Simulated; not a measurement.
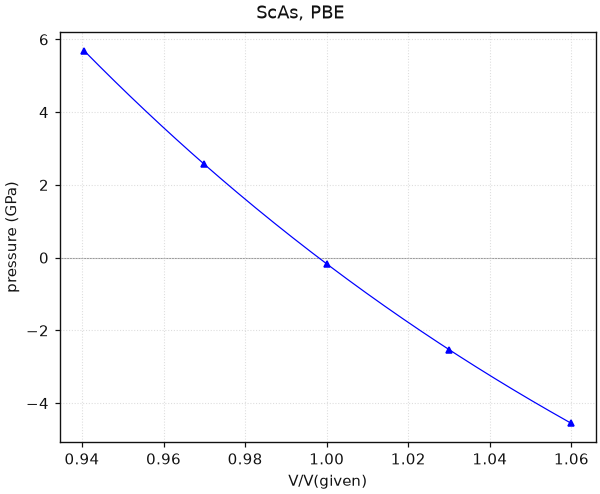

The plot gives the computed pressure against V/V(given) for ScAs, space group Fm-3m (No. 225).

Cell as given: a = 3.880 Å, b = 3.880 Å, c = 3.880 Å, α = 60.00°, β = 60.00°, γ = 60.00°; 2 atoms.

Calculation: periodic Kohn-Sham DFT of a crystal at fixed atoms, scaled to the stated factor times the given cell; pressure positive in compression. Level: PBE.

```
       setting            value
        method  frozen-core PAW
    relativity           scalar
        k mesh         10×10×10
   occupations      Fermi–Dirac
smearing width          0.08 eV
   wave cutoff           420 eV
       PAW set           soft_2
```

V(given) is 20.65 Å³/atom.

The numbers behind the figure:

```json
{"V/V(given)": "0.941", "pressure (GPa)": "5.7"}
{"V/V(given)": "0.970", "pressure (GPa)": "2.6"}
{"V/V(given)": "1.000", "pressure (GPa)": "-0.2"}
{"V/V(given)": "1.030", "pressure (GPa)": "-2.5"}
{"V/V(given)": "1.060", "pressure (GPa)": "-4.6"}
```

Run times: 5 timed runs behind this (inputs of 2 atoms) took 2.8 to 14 s of wall time each (median 2.9 s), on one thread (processor not recorded). The program was a development build.
